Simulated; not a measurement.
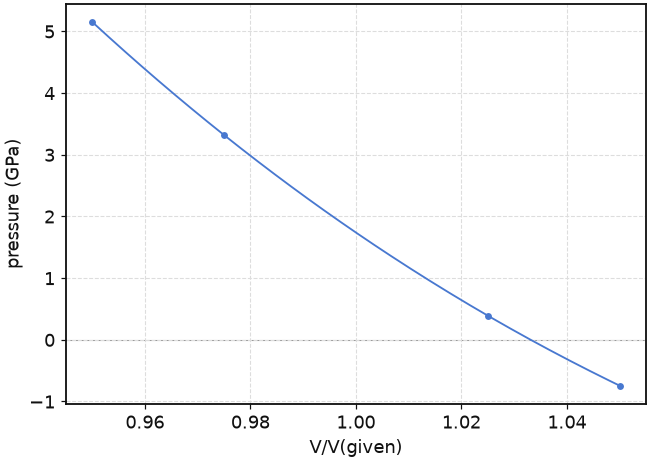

The plot gives the computed pressure against V/V(given).

Computed with an electronic-structure code: periodic Kohn-Sham DFT of a crystal at fixed atoms, scaled to the stated factor times the given cell; pressure positive in compression. Level: PBE.

Question: For which of these solids was it computed?
A. Ga, C2/c (No. 15), 18.5 Å³/atom
B. NbC, Fm-3m (No. 225), 10.6 Å³/atom
C. La₂O₃, P321 (No. 150), 16.4 Å³/atom

Answer: A, Ga: pressure from −0.744 GPa to 5.153 GPa. The others give: NbC, pressure from −0.2 GPa to 46.0 GPa; La₂O₃, pressure from 30.6 GPa to 50.5 GPa.

For Ga, limits of the calculation: no gap: field gradients move with the k mesh; the atomic fractions, and in a volume scan the shape, are frozen while scaling, which makes layered, chain and framework solids too stiff.

For La₂O₃, limits of the calculation: field gradient without spin-orbit coupling on heavy atoms; no gap: field gradients move with the k mesh; no spin-orbit coupling on heavy atoms; the volumes run don't bracket the minimum of the energy, so any equilibrium value is extrapolated; the atomic fractions, and in a volume scan the shape, are frozen while scaling, which makes layered, chain and framework solids too stiff.

Cost: 15 timed runs behind this (inputs of 2 to 5 atoms) needed 3.1 to 11 s of wall time each (median 6 s), on 1 to 2 threads of various Arm Neoverse and Intel Xeon processors. Launch command of the longest: `dft run input.yaml --threads 1 --pin off --max-ram 3072MiB --backend cpu --events-out ev --progress --plain --runs-dir out`. The hosts were shared, so the times are rough. The program was a development build.
